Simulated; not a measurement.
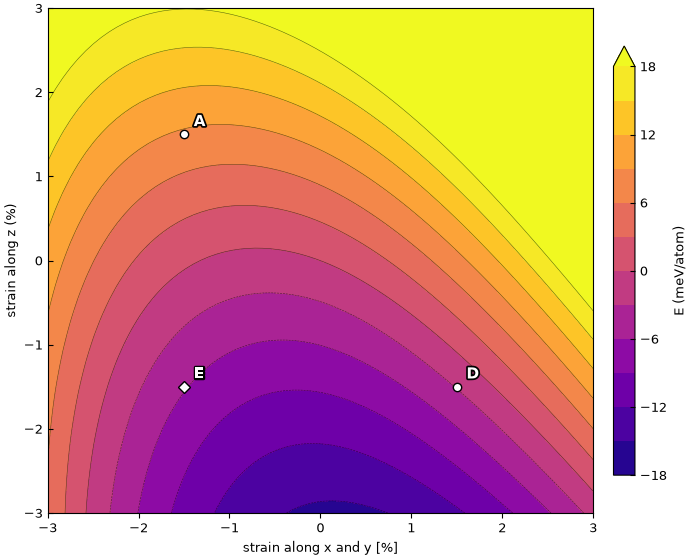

Sn (I4/mmm, No. 139; 1 atom in the cell). 
- The cell is strained homogeneously, by one strain along x and y and another along z, with fractional coordinates fixed (x along [1 0 0], z along [0 0 1] of the conventional cell).
- Coordinates scanned: (1) strain along x and y; (2) strain along z.
- The grid has 5 × 5 points.
- All energies are given in meV/atom relative to the unstrained cell.
- The reference cell is the one listed in the database, not relaxed at this level.
- The calculation used DFT PBE, scalar-relativistic, plane waves, PAW. Settings: cutoff 420 eV, k-mesh 20×20×20, gaussian smearing 0.15 eV, no spin polarisation.

Drawn: filled contours, one colour for all values above the top of the scale, lettered points. Between grid points the surface is interpolated.

Question: Is A the lowest point of the computed grid?

Answer: No. A lies 24.2 meV/atom above the lowest grid point, which is at strain along x and y = 0.0 %, strain along z = −3.0 %.

Question: Rank the lettered points by energy, lowest first.

Answer: E (−5.8 meV/atom), D (−2.8 meV/atom), A (8.6 meV/atom).
